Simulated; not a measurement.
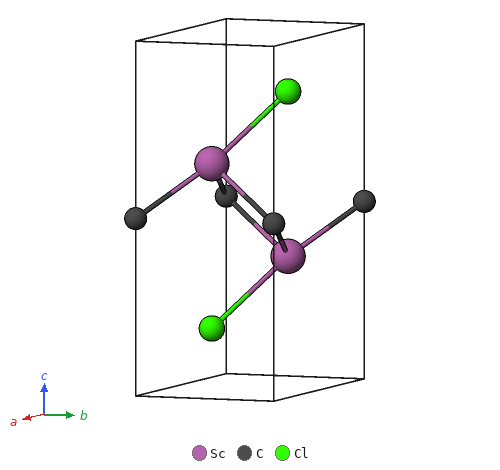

Sc2CCl2, space group P-3m1 (No. 164), a = 3.427 Å, b = 3.427 Å, c = 8.865 Å, α = 90.00°, β = 90.00°, γ = 120.00°

```tsv
site	Wyckoff	x	y	z
Sc	2d	0.6667	0.3333	0.6385
C	1b	0.0000	0.0000	0.5000
Cl	2d	0.6667	0.3333	0.1741
```

The structure is a calculation's input; it may be strained or unrelaxed.

### Compute the Voronoi cell of each site (no radii): faces and volume.

| site | faces above 1 % of the sphere | volume (Å³) | solid angle by neighbour (%) |
| --- | --- | --- | --- |
| Sc | 9 | 14.56 | C 50 Cl 43 Sc 7 |
| C | 6 | 12.76 | Sc 99 Cl 1 |
| Cl | 12 | 24.15 | Cl 56 Sc 43 C 0 |

Weighted by multiplicity the volumes add up to the cell volume, 90.2 Å³.

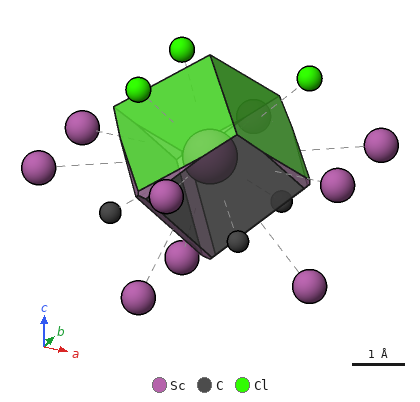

The computed Voronoi cell of Sc, with the neighbours that bound it.

Time and hardware: the HSE06 single point behind this (5 atoms in its input) took 15 s of wall time on 4 threads of Intel Xeon 6975P-C (Granite Rapids), with a peak memory of 1.7 GiB. The host was shared, so the time is rough. The program was a development build.
